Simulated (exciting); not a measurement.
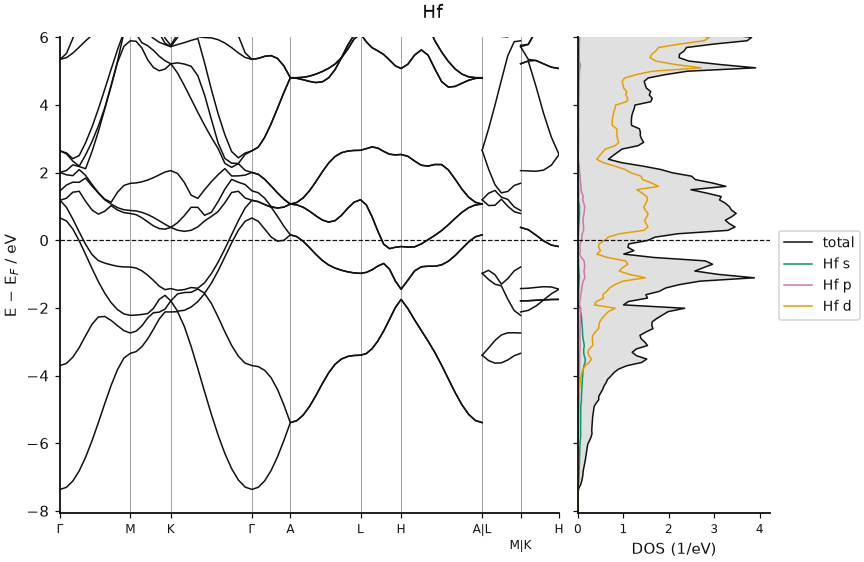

Band structure and density of states. Energies are counted from the Fermi level. The partial curves are projected inside the muffin-tin spheres; the rest of the total lies in parts that aren't drawn and between the spheres.

Question: What lattice type does the k path imply?

Answer: A hexagonal (primitive) lattice: the path Γ–M–K–Γ–A–L–H–A|L–M|K–H runs through the special points of its Brillouin zone.

System: hcp Hf, space group P6_3/mmc (No. 194), 2 atoms in the cell.

Space group P6_3/mmc (No. 194). a = 3.197 Å, b = 3.197 Å, c = 5.058 Å, α = 90.00°, β = 90.00°, γ = 120.00°
```
atom  site  symmetry       x       y       z
  Hf    2c      -6m2  0.6667  0.3333  0.7500
```

exciting sodium; PBE, all-electron LAPW+lo, shipped species files, valence relativity iora*, no spin polarisation, no spin-orbit coupling, 10×10×5 k mesh, Fermi-Dirac smearing of 0.05 eV.

Question: Is there a gap at the Fermi level?

Answer: A metal: bands cross the Fermi level along this path.

Spin-orbit coupling is left out, which matters for Hf. Bands are joined in order of energy, so crossings between the computed points show as kinks or gaps.

Time and hardware: a run of the PBE band structure behind this (2 atoms in its input) took 2.5 min of wall time on one thread of Arm Neoverse V2. Command: `OMP_NUM_THREADS=1 exciting_smp`. The host was shared with other jobs.
